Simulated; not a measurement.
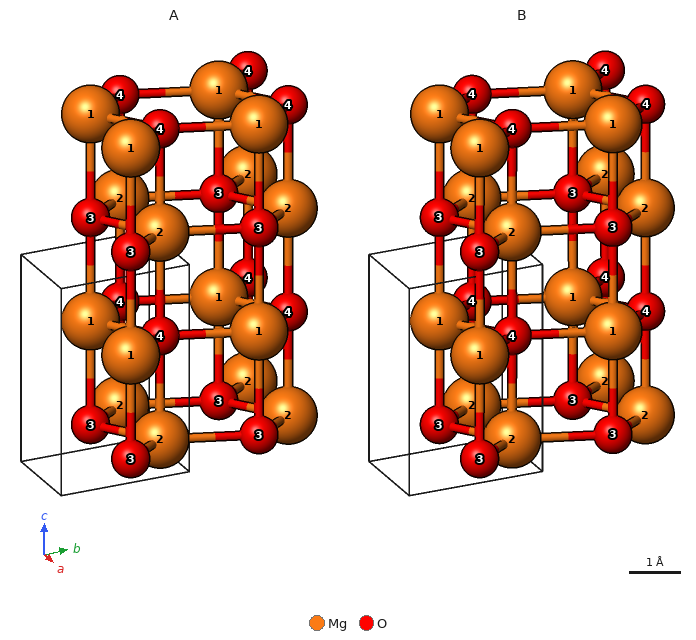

Two geometries of solid MgO (built on the database structure type) at its r2SCAN-relaxed geometry: one is the relaxed structure, the other was perturbed away from it. Style: ball-and-stick. Shown: the cell of the calculation, repeated 2 × 2 × 2 with one cell outlined, slightly off an axis.

Computed with an electronic-structure code, DFT, r2SCAN, plane waves, PAW. Settings: plane-wave cutoff 500 eV; k-point mesh 12 × 12 × 6; occupations fixed; no spin polarisation.

Question: Which one is perturbed?

Answer: Structure B is the perturbed one. The cell is strained by +3.4 % along [1 2 0] and none across it (volume +3.4 %). The atoms were relaxed with r2SCAN under that strain, and this is a single point on that geometry. It costs 7.4 meV per atom. Pressure: 0.0 GPa before, −4.2 GPa after. The principal stresses (compression positive) are −2.6 GPa along c, −3.7 GPa along a, −6.2 GPa along [1 2 0]. The forces stay under 0.01 eV/Å. The band gap goes from 4.09 to 3.93 eV. Some distances before and after: Mg–O 2.012 → 2.044 to 2.051 Å. The space group (tolerance 0.01 Å) goes from P6_3/mmc (No. 194) to Cmcm (No. 63).

Of two timed runs behind this (r2SCAN single point; inputs of 4 atoms), the shorter needed 3.5 s of wall time and the longer 6.2 s, on 4 threads of Arm Neoverse V1. Launch command: `dft run input.yaml --threads 4 --pin off --max-ram 4608MiB --backend cpu --events-out ev --progress --plain --runs-dir out`. The hosts were shared, and the program was a development build.
